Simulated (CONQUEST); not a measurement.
# A series of single points on ScAs

System: ScAs (Fm-3m, 4 atoms in the cell).
Method: Kohn-Sham DFT of a periodic cell, PBE, PseudoDojo NC PBE, no spin polarisation (CONQUEST 1.3).

The 7 runs differ only in the geometry, by an even scaling of the cell at fixed fractional positions. The structure derives from an entry of the Crystallography Open Database.

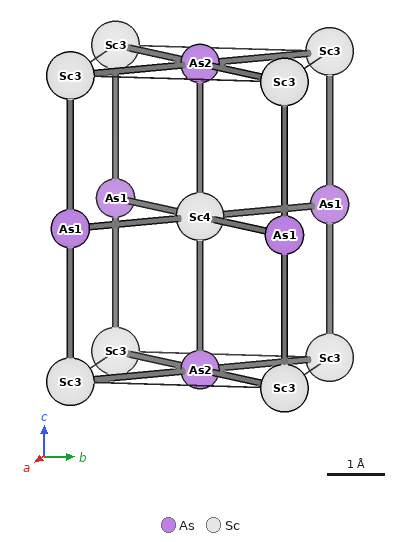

Figure 1. The structure of run 4 (ball-and-stick view of the cell of the calculation, seen slightly off an axis; atoms are numbered from 1 in the order of the input).

**Input of run 4**
```
IO.Title ScAs
IO.Coordinates coords.dat
IO.FractionalAtomicCoords T
IO.Iprint 2
IO.Iprint_init 1
General.NumberOfSpecies 2
General.PseudopotentialType hamann
AtomMove.TypeOfRun static
AtomMove.FullStress T
Grid.PointsAlongX 48
Grid.PointsAlongY 48
Grid.PointsAlongZ 60
DM.SolutionMethod diagon
Diag.MPMesh T
Diag.GammaCentred T
Diag.MPMeshX 7
Diag.MPMeshY 7
Diag.MPMeshZ 5
Diag.kT 0.00183747
minE.SCTolerance 1e-6
SC.MaxIters 100
IO.AtomChargeOutput T
%block ChemicalSpeciesLabel
1 74.920 As
2 44.960 Sc
%endblock
```

Command:
```bash
Conquest
```

Lattice vectors (Å) and fractional positions of run 4:
```
   3.863631    0.000000    0.000000
   0.000000    3.863631    0.000000
   0.000000    0.000000    5.464000
As  0.000000  0.000000  0.500000
As  0.500000  0.500000  0.000000
Sc  0.000000  0.000000  0.000000
Sc  0.500000  0.500000  0.500000
```

Run 2 has the same physical settings and fractional positions; its lattice vectors (Å) are:
```
   3.811414    0.000000    0.000000
   0.000000    3.811414    0.000000
   0.000000    0.000000    5.390153
```

**Results, with one run withheld**

| run | volume per atom (Å³) | free energy per atom, from the lowest run given (meV) | pressure (GPa) |
| --- | --- | --- | --- |
| 1 | 19.168 | 35.68 | 7.81 |
| 2 | 19.576 | ? | ? |
| 3 | 19.983 | 7.22 | 3.48 |
| 4 | 20.391 | 1.12 | 1.45 |
| 5 | 20.799 | 0.00 | −0.30 |
| 6 | 21.207 | 2.53 | −1.79 |
| 7 | 21.615 | 9.53 | −3.60 |

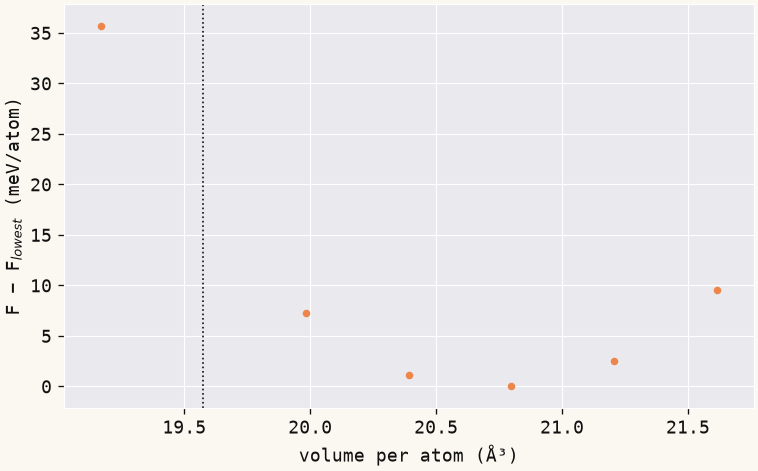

Figure 2. Free energy per atom of the runs given; the dotted line marks run 2.

Fit the runs given and predict run 2.

A cubic polynomial in V^(−2/3) (the Birch–Murnaghan form), fitted to the 6 runs given, misses them by at most 0.19 meV per atom. With x = V^(−2/3) − 0.13350 Å⁻², it reads F = 0.35197 + 1344 x + 7.1948e+05 x² + 6.3029e+05 x³ (meV per atom). At run 2 it gives 18.54 meV per atom, and the run itself gives 18.83. The slope of the fit gives a pressure −dF/dV of 5.55 GPa there, and the run prints 5.56 GPa. The fit has its minimum at 20.718 Å³ per atom, where V d²F/dV² gives 86.7 GPa: the bulk modulus at this level, since symmetry fixes the shape and the positions.

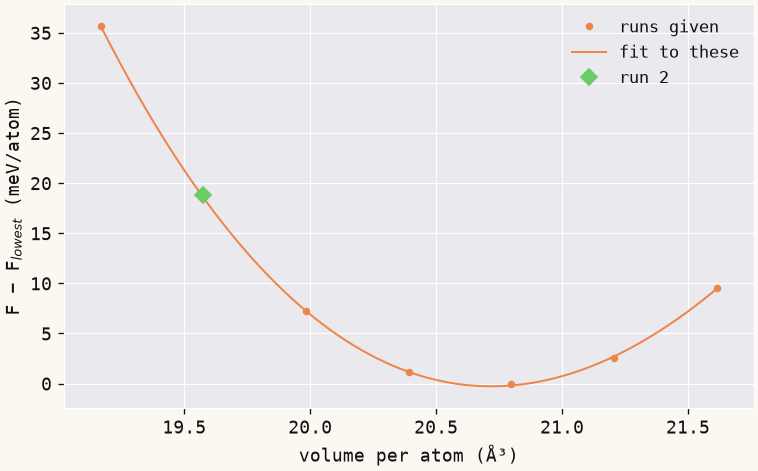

Figure 3. The fit and the withheld run.

**Some lines of the output (run 2)**
```
[...]
          DFT Total Energy                 :      -309.071127303357969 Ha
          Free Energy (E-TS)               :      -309.086008360134372 Ha
          DFT Total Energy                 :      -309.085226752058304 Ha
          Free Energy (E-TS)               :      -309.085920274404316 Ha
          DFT Total Energy                 :      -309.085636163169170 Ha
          Free Energy (E-TS)               :      -309.085892162278924 Ha
          DFT Total Energy                 :      -309.085695102762031 Ha
          Free Energy (E-TS)               :      -309.085886830082586 Ha
          DFT Total Energy                 :      -309.085707627537602 Ha
          Free Energy (E-TS)               :      -309.085887207498843 Ha
          DFT Total Energy                 :      -309.085708761818921 Ha
      | Free Energy as E-TS      =      -309.085887207498843 Ha
      |* DFT total energy        =      -309.085708761818921 Ha
    force: Average pressure:      5.55766117 GPa
```

Notes: With a small basis of atomic orbitals these values can differ much from converged plane-wave results.

Cost: 7 timed runs behind this (PBE equation of state) took 1.7 to 2.1 min of wall time each (median 1.8 min), on one thread of Intel Xeon Platinum 8488C (Sapphire Rapids). The hosts were shared, so the times are rough.
